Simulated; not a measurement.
**LiB$_{24}$N$_{24}$ (cell charge +1, with a compensating background) (cell with a defect): density, localisation and related maps**

The calculation's input:

```
crystal:
  lattice:
    - [-6.2652845342, -3.6172637124, 3.2948837584]
    - [-7.5183414411, 1.446905485, -3.2948837584]
    - [-2.5061138137, -7.2345274247, -3.2948837584]
  atoms:
    - { symbol: B, position: [1.0008736151, -0.0006853664, -3.62047e-05] }
    - { symbol: B, position: [0.8375687711, 0.78940422, 0.0391134242] }
    - { symbol: B, position: [0.8375123844, 0.0385044786, 0.7900772147] }
    - { symbol: B, position: [0.6684458209, 0.5823025859, 0.082529746] }
    - { symbol: B, position: [0.1662498785, 0.2081845628, 0.9590889058] }
    - { symbol: B, position: [0.6583222098, 0.838977668, 0.8396298962] }
    - { symbol: B, position: [0.1659671876, 0.4588117013, 0.7101399164] }
    - { symbol: B, position: [0.6683122003, 0.0819798882, 0.5830287935] }
    - { symbol: B, position: [0.1659071263, 0.7095491816, 0.4594848235] }
    - { symbol: B, position: [0.1662012186, 0.9584763507, 0.2088666534] }
    - { symbol: B, position: [0.4990522072, 0.3753678101, 0.1265133554] }
    - { symbol: B, position: [0.4793388708, 0.637545333, 0.8907742393] }
    - { symbol: B, position: [1.0056067405, 0.2459726161, 0.7480909631] }
    - { symbol: B, position: [0.4792461921, 0.8902139078, 0.6382367188] }
    - { symbol: B, position: [1.0201245742, 0.4895959479, 0.4902359453] }
    - { symbol: B, position: [0.4989520958, 0.1259398015, 0.3760721376] }
    - { symbol: B, position: [1.005572651, 0.747470373, 0.2466447973] }
    - { symbol: B, position: [0.324322947, 0.4216429514, 0.9232736721] }
    - { symbol: B, position: [0.3103881437, 0.6799636145, 0.6805891308] }
    - { symbol: B, position: [0.8551357454, 0.2750269026, 0.5299655214] }
    - { symbol: B, position: [0.3242209029, 0.9227032007, 0.422347863] }
    - { symbol: B, position: [0.8551934943, 0.5292841346, 0.2756322417] }
    - { symbol: B, position: [0.6752901157, 0.3272821298, 0.3279155138] }
    - { symbol: B, position: [0.333611227, 0.1663400627, 0.166985529] }
    - { symbol: "N", position: [0.1189056831, 0.5516982691, 0.5523373925] }
    - { symbol: "N", position: [0.9566867847, 0.3394928378, 0.5897868302] }
    - { symbol: "N", position: [0.9566722313, 0.5891361429, 0.3401460335] }
    - { symbol: "N", position: [0.7889180904, 0.1306845569, 0.6330400172] }
    - { symbol: "N", position: [0.2660427827, 0.7717229517, 0.5216166178] }
    - { symbol: "N", position: [0.7945359771, 0.3787751832, 0.3794158753] }
    - { symbol: "N", position: [0.276159759, 0.0149101904, 0.2653195427] }
    - { symbol: "N", position: [0.7890458766, 0.6323187128, 0.1312403642] }
    - { symbol: "N", position: [0.2762217861, 0.264640832, 0.0155111261] }
    - { symbol: "N", position: [0.2661551389, 0.5209103835, 0.7722859948] }
    - { symbol: "N", position: [0.6002103538, 0.9378315824, 0.6883474099] }
    - { symbol: "N", position: [0.6151500133, 0.1781546087, 0.428714422] }
    - { symbol: "N", position: [0.1123723154, 0.8047900917, 0.3052183677] }
    - { symbol: "N", position: [0.6152515326, 0.4280072666, 0.1787210739] }
    - { symbol: "N", position: [0.1108995299, 0.0554181888, 0.0560633867] }
    - { symbol: "N", position: [0.6003193257, 0.6876267352, 0.9383904512] }
    - { symbol: "N", position: [0.1124438025, 0.304526316, 0.8053844732] }
    - { symbol: "N", position: [0.4340261359, 0.9791576625, 0.4792430853] }
    - { symbol: "N", position: [0.4459812618, 0.2212071002, 0.2218455416] }
    - { symbol: "N", position: [0.9471934593, 0.8453873157, 0.096032281] }
    - { symbol: "N", position: [0.4342001627, 0.4784988869, 0.979674741] }
    - { symbol: "N", position: [0.9471747166, 0.0953974152, 0.8460429788] }
    - { symbol: "N", position: [0.7763362683, 0.8898001059, 0.8904449373] }
    - { symbol: "N", position: [0.4209379521, 0.7374099619, 0.7380253819] }
    - { symbol: Li, position: [0.6829320733, 0.5712743129, 0.571832543] }
  host:
    lattice:
      - [1.2530569068, 0.7234527425, 3.2948837584]
      - [-1.2530569068, 0.7234527425, 3.2948837584]
      - [0.0, -1.446905485, 3.2948837584]
    atoms:
      - { symbol: B, position: [0.9996975441, 0.9996975441, 0.9996975441] }
      - { symbol: "N", position: [0.3327354559, 0.3327354559, 0.3327354559] }
total_charge: 1
basis:
  ecutwfc: 420
  xc_grid: 2
kpoints:
  mp_grid: { grid: [2, 2, 2], shift: [0.5, 0.5, 0.5] }
hamiltonian:
  xc: pbe
  dispersion: d3bj
scf:
  occupations: { method: gaussian, width: 0.01 }
output:
  forces: true
  stress: false
  eigenvalues: true
  charged_corrections:
    defect_position: [0.70833333, 0.55729167, 0.58854167]
    epsilon: [[6.5997, 0.0, 0.0], [0.0, 6.5997, 0.0], [0.0, 0.0, 3.0904]]
  write_density: true
  write_potential: true
  elf: true
  volumetric_format: npy
relax:
  adjacent_minimum: "off"
  f_tol: 0.025
  max_steps: 45
```

Command:

```sh
dft run input.yaml --threads 4 --pin off --max-ram 6144MiB --backend cpu --events-out ev --progress --plain --runs-dir out
```

The fields are those of the relaxed geometry.

Level of theory: DFT PBE+D3(BJ), scalar-relativistic, plane waves, PAW.

Core electrons are frozen (PAW), and the valence fields are smoothed inside the atomic spheres.

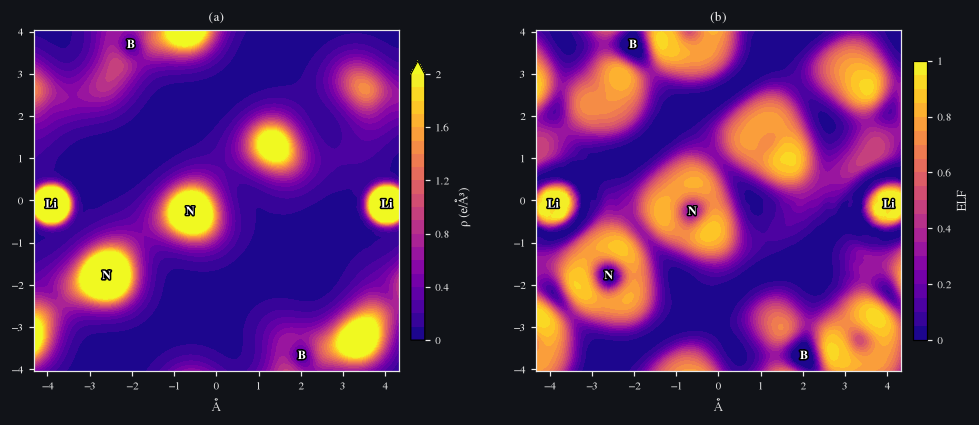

Figure 1. (a) valence pseudo-density; (b) electron localisation function on the (010) plane of the calculation cell.

Read the bonding off the picture.

Answer. The plane passes through B, N and Li nuclei.
Atoms just off the plane (B, 0.4 Å away and N, 0.4 Å away) can leave unmarked features too.
Li–N (2.14 Å): ρ is about 0.3 e/Å³ halfway; the ELF peaks at about 0.80 in the valence shell of N, 0.7 Å from its nucleus, and falls to about 0.05 next to Li: a closed-shell, largely ionic contact.
Between the atoms the lowest density in this plane is 0.02 e/Å³.
The ELF also peaks beside N, away from the bonds: lone-pair regions.
The features right at Li lie inside the PAW spheres, where the map follows smoothed inner orbitals and isn't to be read closely.

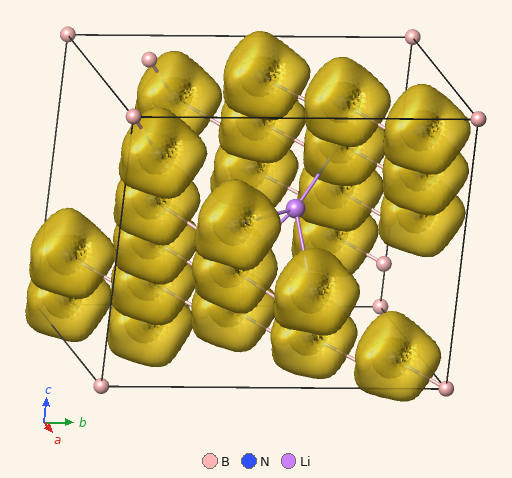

Figure 2. Isosurface of the ELF at 0.7 (yellow), seen slightly off an axis. Core shells and regions of very low density are left out. Sticks mark near contacts.

What do the ELF domains correspond to?

Answer. The surface consists of 24 regions on N in which the atom's valence shell and bonds are merged, counted in one cell of 49 atoms. Any copies at cell faces, edges or corners count once. Along the contacts the grid gives the following. B–N (1.43 Å): the ELF peaks at about 0.95 between the atoms, as expected for a polar covalent bond. Li–N (1.96 Å): the ELF peaks at about 0.80 in the valence shell of N, 0.7 Å from its nucleus, and falls to about 0.05 next to Li; a closed-shell, largely ionic contact.

Metal or insulator at this level of theory?

Answer. It is gapped, with a Kohn–Sham gap of 4.3 eV at the computed k-points (the band edges may lie off the mesh, which would make the gap smaller).

A run of the PBE+D3(BJ) relaxation behind this (49 atoms in its input) took 56 s of wall time on 4 threads of Arm Neoverse V1, with a peak memory of 1.4 GiB. The machine was shared, so the time is rough. The program was a development build.
